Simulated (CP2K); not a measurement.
## A series of single points on Ti₂Sn

System: Ti₂Sn (6 atoms in the cell).
Method: Kohn-Sham DFT of a periodic cell, PBEsol, GTH-PBE with UZH-TZVP basis, no spin polarisation (CP2K 2026.2).

The 6 runs differ only in the geometry, by an even scaling of the cell at fixed fractional positions. The structure derives from an entry of the Crystallography Open Database.

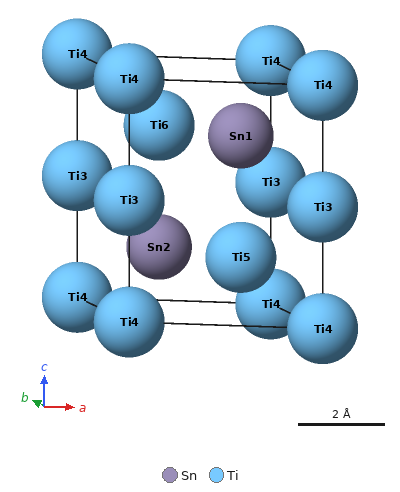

Figure 1. The structure of run 4 (spheres-only view of the cell of the calculation, seen slightly off an axis; atoms are numbered from 1 in the order of the input). An atom can appear more than once, as a periodic image.

**Input of run 4**
```
&GLOBAL
  PROJECT ti2sn_eos
  RUN_TYPE ENERGY_FORCE
  PRINT_LEVEL LOW
&END GLOBAL
&FORCE_EVAL
  METHOD QS
  STRESS_TENSOR ANALYTICAL
  &DFT
    BASIS_SET_FILE_NAME BASIS_MOLOPT_UZH
    POTENTIAL_FILE_NAME POTENTIAL_UZH
    WFN_RESTART_FILE_NAME previous-RESTART.kp
    &MGRID
      CUTOFF 450
      REL_CUTOFF 60
      NGRIDS 4
    &END MGRID
    &QS
      METHOD GPW
      EPS_DEFAULT 1.0E-10
    &END QS
    &KPOINTS
      SCHEME MONKHORST-PACK 7 7 5
      GAMMA_CENTERED T
      SYMMETRY T
      SYMMETRY_BACKEND SPGLIB
    &END KPOINTS
    &SCF
      SCF_GUESS RESTART
      EPS_SCF 1.0E-6
      MAX_SCF 100
      ADDED_MOS 30
      CHOLESKY OFF
      EPS_EIGVAL 1.0E-7
      &DIAGONALIZATION ON
        ALGORITHM STANDARD
      &END DIAGONALIZATION
      &MIXING ON
        METHOD BROYDEN_MIXING
        ALPHA 0.4
        BETA 1.5
        NBUFFER 8
      &END MIXING
      &SMEAR ON
        METHOD FERMI_DIRAC
        ELECTRONIC_TEMPERATURE 580.23
      &END SMEAR
    &END SCF
    &XC
      &XC_FUNCTIONAL
        &GGA_X_PBE_SOL
        &END GGA_X_PBE_SOL
        &GGA_C_PBE_SOL
        &END GGA_C_PBE_SOL
      &END XC_FUNCTIONAL
    &END XC
    &PRINT
      &KPOINTS ON
      &END KPOINTS
      &MULLIKEN ON
      &END MULLIKEN
      &MO ON
        ENERGIES T
        OCCUPATION_NUMBERS T
        &EACH
          QS_SCF 0
        &END EACH
        ADD_LAST NUMERIC
      &END MO
    &END PRINT
  &END DFT
  &SUBSYS
    &CELL
      A 4.6838154676 0.0000000000 0.0000000000
      B -2.3419077338 4.0563031816 0.0000000000
      C 0.0000000000 0.0000000000 5.7377494445
      PERIODIC XYZ
    &END CELL
    &COORD
      SCALED
      Sn  0.6666666667 0.3333333333 0.7500000000
      Sn  0.3333333333 0.6666666667 0.2500000000
      Ti  0.0000000000 0.0000000000 0.5000000000
      Ti  0.0000000000 0.0000000000 0.0000000000
      Ti  0.6666666667 0.3333333333 0.2500000000
      Ti  0.3333333333 0.6666666667 0.7500000000
    &END COORD
    &KIND Sn
      BASIS_SET TZVP-MOLOPT-PBE-GTH-q4
      POTENTIAL GTH-PBE-q4
    &END KIND
    &KIND Ti
      BASIS_SET TZVP-MOLOPT-PBE-GTH-q12
      POTENTIAL GTH-PBE-q12
    &END KIND
    &PRINT
      &ATOMIC_COORDINATES ON
      &END ATOMIC_COORDINATES
      &CELL ON
      &END CELL
    &END PRINT
  &END SUBSYS
  &PRINT
    &FORCES ON
    &END FORCES
    &STRESS_TENSOR ON
    &END STRESS_TENSOR
  &END PRINT
&END FORCE_EVAL
```

Command:
```bash
OMP_NUM_THREADS=1 mpirun -n 3 cp2k.psmp -i ti2sn_eos.inp -o ti2sn_eos.out
```

Lattice vectors (Å) and fractional positions of run 4:
```
   4.683815    0.000000    0.000000
  -2.341908    4.056303    0.000000
   0.000000    0.000000    5.737749
Sn  0.666667  0.333333  0.750000
Sn  0.333333  0.666667  0.250000
Ti  0.000000  0.000000  0.500000
Ti  0.000000  0.000000  0.000000
Ti  0.666667  0.333333  0.250000
Ti  0.333333  0.666667  0.750000
```

Run 5 differs from it as follows:
```diff
-      A 4.6838154676 0.0000000000 0.0000000000
-      B -2.3419077338 4.0563031816 0.0000000000
-      C 0.0000000000 0.0000000000 5.7377494445
+      A 4.7142307060 0.0000000000 0.0000000000
+      B -2.3571153530 4.0826435507 0.0000000000
+      C 0.0000000000 0.0000000000 5.7750086018
```

**Results, with one run withheld**

| run | volume per atom (Å³) | free energy per atom, from the lowest run given (meV) | pressure (GPa) | gap on the mesh (eV) |
| --- | --- | --- | --- | --- |
| 1 | 16.744 | 49.34 | 11.76 | 0.14 |
| 2 | 17.100 | 26.99 | 8.39 | 0.13 |
| 3 | 17.456 | 11.85 | 5.36 | 0.13 |
| 4 | 18.169 | 0.00 | 0.15 | 0.12 |
| 5 | 18.525 | ? | ? | ? |
| 6 | 18.881 | 9.19 | −4.10 | 0.11 |

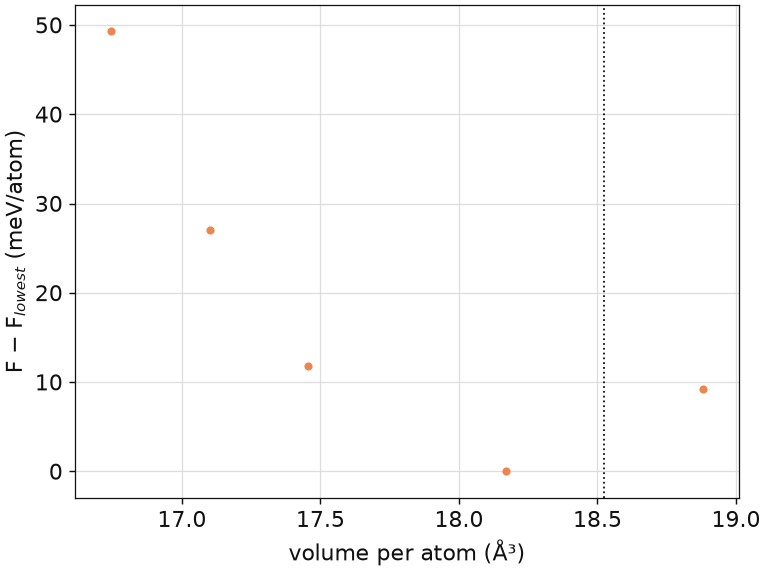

Figure 2. Free energy per atom of the runs given; the dotted line marks run 5.

What should run 5 give?

A cubic polynomial in V^(−2/3) (the Birch–Murnaghan form), fitted to the 5 runs given, misses them by at most 0.03 meV per atom. With x = V^(−2/3) − 0.14756 Å⁻², it reads F = 6.4653 + 4349.1 x + 7.332e+05 x² + 4.807e+05 x³ (meV per atom). At run 5 it gives 2.24 meV per atom, and the run itself gives 2.26. The slope of the fit gives a pressure −dF/dV of −2.10 GPa there, and the run prints −2.09 GPa. The fit has its minimum at 18.189 Å³ per atom, where V d²F/dV² gives 119 GPa. Cell shape and fractional positions are held, so this is the stiffness under even scaling; the relaxed bulk modulus wasn't computed.

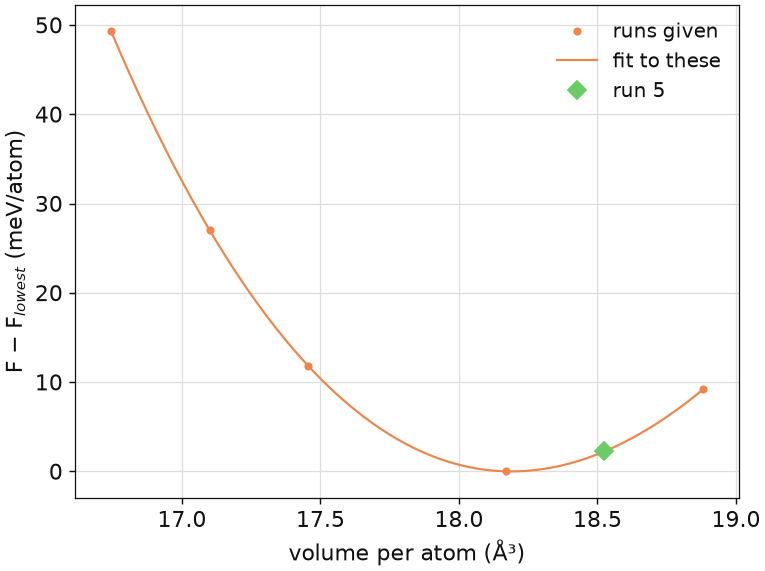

Figure 3. The fit and the withheld run.

**Some lines of the output (run 5)**
```
[...]
 CELL| Volume [angstrom^3]:                                           111.148839
 CELL_REF| Volume [angstrom^3]:                                       111.148839
                        Smear method:                                FERMI_DIRAC
  Step     Update method      Time    Convergence         Total energy    Change
  Fermi energy:                                                 0.35556666943839
  Total energy:                                              -238.90549404098584
  Total energy (extrapolated to T->0):                       -238.90503407327807
 MO| E(Fermi):            0.355567 a.u.          9.675461 eV
```

Cost: 6 timed runs behind this (PBEsol single point; inputs of 6 atoms) needed 35 to 60 s of wall time each (median 59 s), on 3 MPI ranks of Arm Neoverse V2. The hosts were shared with other jobs.
